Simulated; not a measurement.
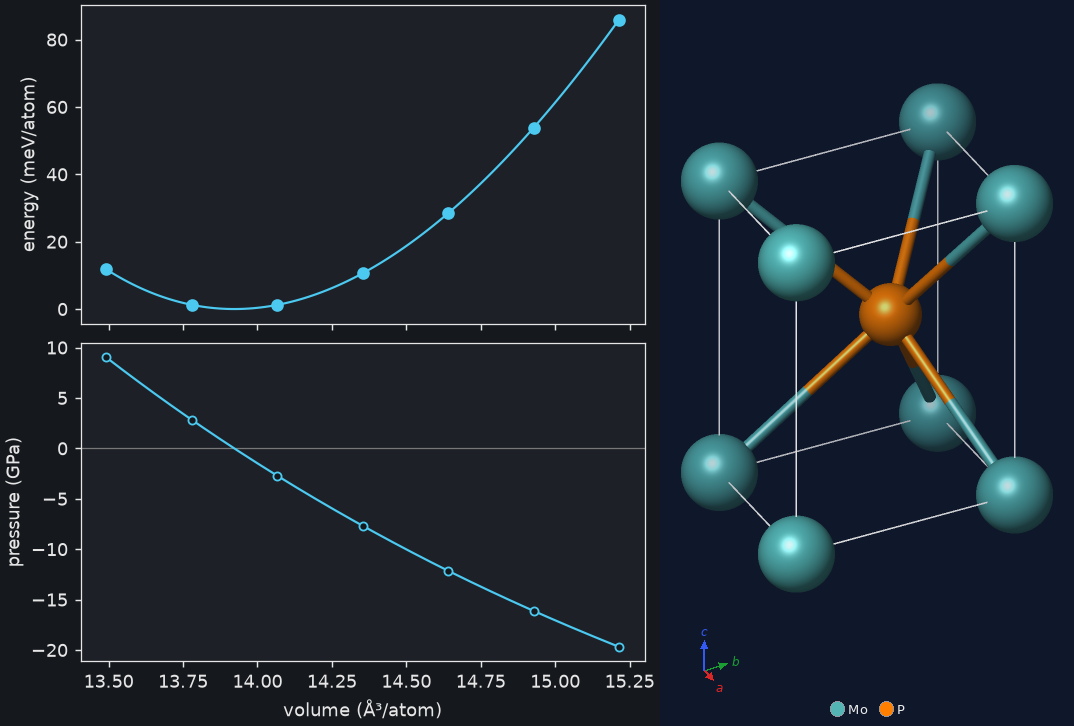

Plotted: energy and pressure against volume for MoP, space group P-6m2 (No. 187). The conventional cell is drawn beside the plot.

Cell as given: a = 3.223 Å, b = 3.223 Å, c = 3.191 Å, α = 90.00°, β = 90.00°, γ = 120.00°; 2 atoms.

Computed with an electronic-structure code: plane-wave DFT, no spin polarisation; energies at scaled volumes of the given cell, shape and fractions fixed, counted from the fit's minimum, third-order Birch-Murnaghan fit. Level: HISS.

| setting | value |
| --- | --- |
| k mesh | 5×5×4 |
| occupations | Fermi–Dirac |
| smearing width | 0.05 eV |
| potentials | built-in PAW |
| wave cutoff | 420 eV |
| density cutoff | 1680 eV |

Tabulate the plotted points.

| volume (Å³/atom) | energy (meV/atom) | pressure (GPa) |
| --- | --- | --- |
| 13.49 | 11.78 | 9.02 |
| 13.78 | 1.25 | 2.83 |
| 14.07 | 1.23 | −2.71 |
| 14.35 | 10.61 | −7.68 |
| 14.64 | 28.44 | −12.14 |
| 14.93 | 53.81 | −16.12 |
| 15.21 | 85.94 | −19.69 |

Note: coarse k mesh; the atomic fractions, and in a volume scan the shape, are frozen while scaling, which makes layered, chain and framework solids too stiff.

The HISS equation of state behind this (2 atoms in its input) took 86 s (wall time) on 2 threads of Arm Neoverse V1. The host was shared, so the time is rough. The program was a development build.
